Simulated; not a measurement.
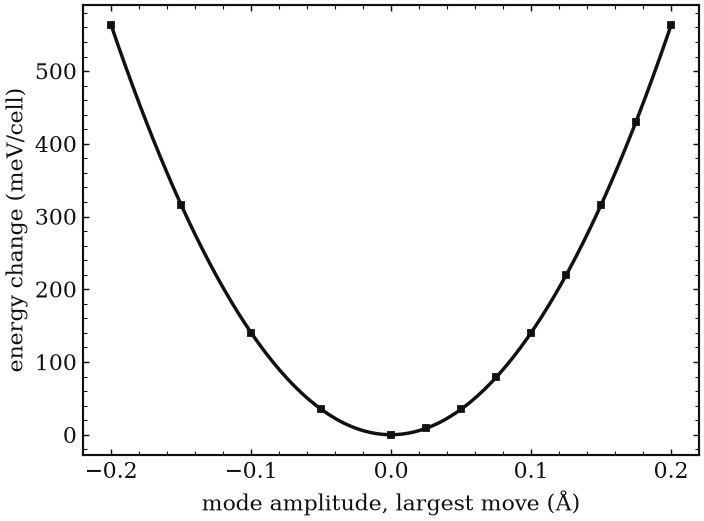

The figure shows the energy change against mode amplitude for In₂O₃, space group R-3c (No. 167).

The given structure:
```yaml
crystal:
  lattice:
    - [2.73089, 1.57668, 4.79072]
    - [-2.73089, 1.57668, 4.79072]
    - [0.00000, -3.15336, 4.79072]
  atoms:
    - { symbol: In, position: [0.35768, 0.35768, 0.35768] }
    - { symbol: In, position: [0.14232, 0.14232, 0.14232] }
    - { symbol: In, position: [0.64232, 0.64232, 0.64232] }
    - { symbol: In, position: [0.85768, 0.85768, 0.85768] }
    - { symbol: O, position: [0.54553, 0.95447, 0.25000] }
    - { symbol: O, position: [0.25000, 0.54553, 0.95447] }
    - { symbol: O, position: [0.95447, 0.25000, 0.54553] }
    - { symbol: O, position: [0.45447, 0.04553, 0.75000] }
    - { symbol: O, position: [0.75000, 0.45447, 0.04553] }
    - { symbol: O, position: [0.04553, 0.75000, 0.45447] }
```

Displacement pattern for amplitude 1 (x, y, z for each atom, in the order of the cell):
```csv
atom,x,y,z
In1,0.00,0.00,1.00
In2,0.00,0.00,1.00
In3,0.00,0.00,-1.00
In4,0.00,0.00,-1.00
O5,0.00,0.31,0.17
O6,-0.27,-0.16,0.17
O7,0.27,-0.16,0.17
O8,0.00,-0.31,-0.17
O9,0.27,0.16,-0.17
O10,-0.27,0.16,-0.17
```

Method: a normal mode of the cell frozen into a crystal at growing amplitude, by plane-wave density functional theory with PAW datasets, free energies less that of the undisturbed cell; scalar-relativistic. Level: LDA, no spin polarisation.

- wave cutoff: 420 eV
- k mesh: 6×6×6
- occupations: Gaussian
- smearing width: 0.05 eV
- k shift: (0, 0, 0) (mesh steps)
- start: relaxed

The points at mode amplitude −0.15, −0.05, 0.1 and 0.2 follow from computed ones by symmetry.

**Is the given structure stable along this path?**

Yes: the energy rises on both sides of the starting structure, which is therefore a minimum along this path.

**What does the calculation give for the harmonic force constant k (E = k x²/2 near the start)?**

28 eV/Å².

**What does the calculation give for the phonon wavenumber?**

127 cm⁻¹.

Cost: 8 of the runs behind this (LDA single point; inputs of 10 atoms) took 6.7 to 27 s of wall time each (median 6.8 s), on 2 threads of Arm Neoverse V2 or Intel Xeon at 2.5 GHz (Skylake/Cascade Lake). Launch command: `dft run input.yaml --threads 2 --pin off --max-ram 5120MiB --backend cpu --events-out ev --progress --plain --runs-dir out`. The hosts were shared, and the program was a development build.
